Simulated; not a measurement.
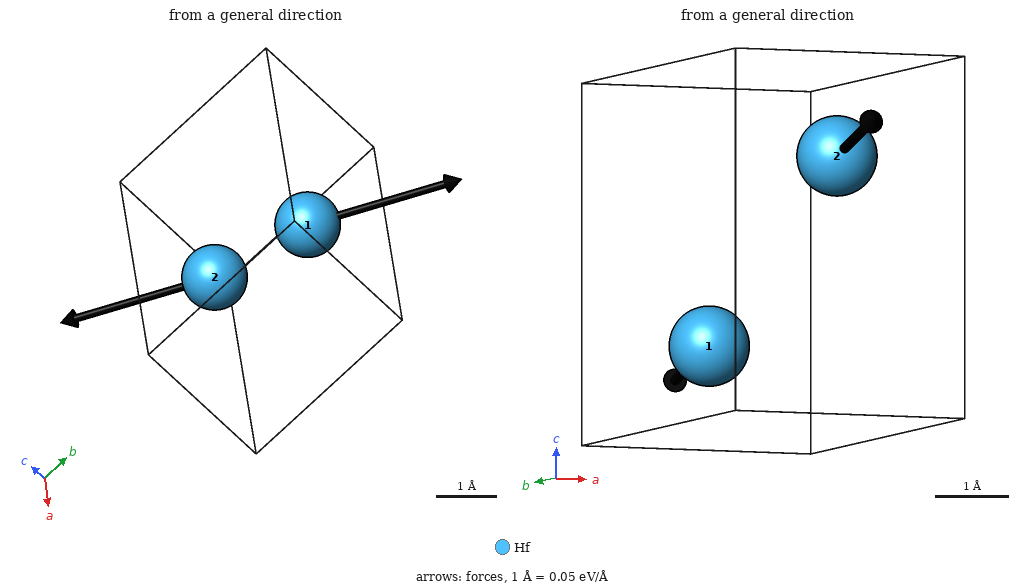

A spheres-only rendering, viewed from two general directions. The lines enclose the simulation cell; boundary atoms appear with their images. The arrows are the computed forces on the atoms.

System: Hf. Run with DFT PBEsol, scalar-relativistic, plane waves, PAW and these settings: wavefunction cutoff 420 eV, 18×18×10 k-mesh, Gaussian smearing of 0.15 eV, no spin polarisation.

Question: Judging by the arrows, is the geometry relaxed?

Answer: No. The atoms still feel forces of up to about 0.11 eV/Å, above a usual threshold of 0.01 to 0.03 eV/Å.

Question: Find the atom with the largest force.

Answer: Hf1 and Hf2, about 0.11 eV/Å.

Its origin is a structure as deposited in the Crystallography Open Database. The cell was then strained or its atoms displaced on purpose. It went into a calculation with the program.

The PBEsol single point behind this (2 atoms in its input) took 39 s (wall time) on one thread of Arm Neoverse V2, with a peak memory of 0.76 GiB. The host was shared, so the time is rough. The program was a development build.
